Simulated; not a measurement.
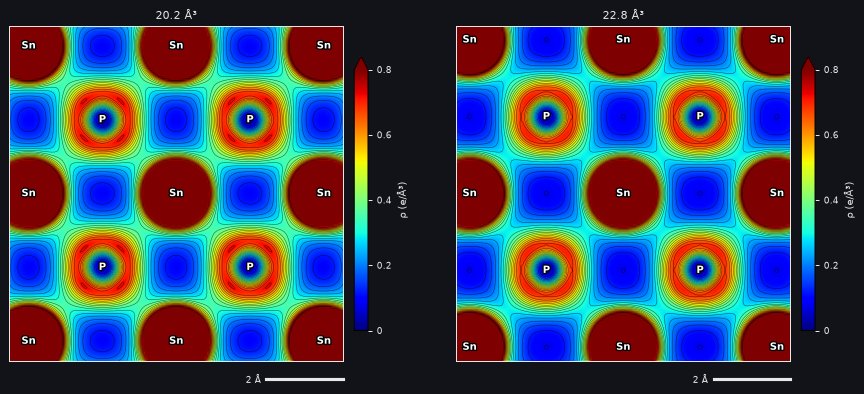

SnP. The valence electron density of cells scaled evenly to different volumes (given per atom above each panel), on the (101) plane of each (indices in the axes of the cell below), at one length scale and on one colour scale.

A structure from a database of computed crystals, not necessarily the ambient phase.

Theory: Kohn-Sham DFT of a periodic cell, PBE, built-in PAW.

The density is the valence pseudo-density of a PAW calculation; it isn't the true density close to the nuclei.

The largest cell:

```cif
data_structure
_symmetry_space_group_name_H-M 'P 1'
_symmetry_Int_Tables_number 1
_cell_length_a 4.0077
_cell_length_b 4.0077
_cell_length_c 4.0077
_cell_angle_alpha 60.000
_cell_angle_beta 60.000
_cell_angle_gamma 60.000
_cell_volume 45.52
loop_
_atom_site_label
_atom_site_type_symbol
_atom_site_fract_x
_atom_site_fract_y
_atom_site_fract_z
_atom_site_occupancy
Sn1 Sn 0.50000 0.50000 0.50000 1
P1 P 0.00000 0.00000 0.00000 1
```

| volume (Å³/atom) | Sn–P contact in the plane (Å) | ρ at its midpoint (e/Å³) | pressure (GPa) | 
| --- | --- | --- | --- |
| 20.18 | 2.723 | 0.348 | 7.0 | 
| 20.61 | 2.742 | ? | ? | 
| 22.76 | 2.834 | 0.292 | −2.5 | 

Q: What values belong in the row with question marks?

A: Over the known rows ln ρ falls by 1.58 per Å of Sn–P distance (the line through the two), which gives 0.338 e/Å³ at 2.742 Å; the calculation gives 0.338 e/Å³. For the pressure, a straight line in volume between the neighbouring rows gives 5.4 GPa; the calculation gives 4.9, lower because pressure rises ever faster on compression.

Cost: 3 timed runs behind this (PBE single point; inputs of 2 atoms) took 1.6 to 2.1 s of wall time each, on one thread of Intel Xeon at 2.3 GHz. Launch command: `dft run input.yaml --threads 1 --pin off --max-ram 3584MiB --backend cpu --events-out ev --progress --plain --runs-dir out`. The hosts were shared, so the times are rough. The program was a development build.
